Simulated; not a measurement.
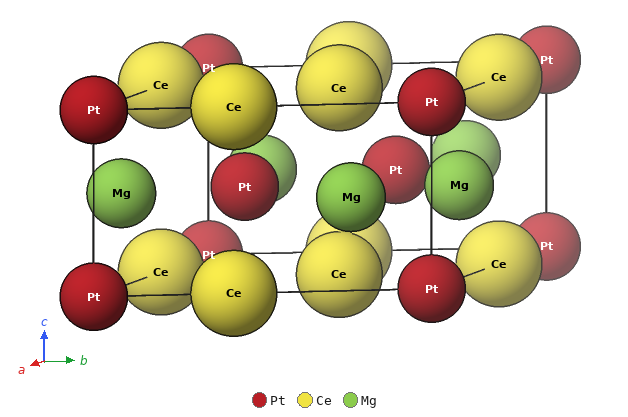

Figure: spheres-only view slightly off an axis. The wireframe shows the conventional unit cell.

What structure is drawn here?

- The material is CeMgPt.
- Space group P-62m (No. 189), lattice primitive hexagonal.
- The cell has 9 atoms, namely 3 Ce, 3 Mg, 3 Pt.

The picture shows a structure as deposited in the Crystallography Open Database, scaled to 100.8 % of the listed volume; the geometry isn't optimised. The program was used for an electronic-structure calculation on it.

Time and hardware: the run behind this (9 atoms in its input) took 3.8 min of wall time on 2 threads (processor not recorded). The program was a development build.
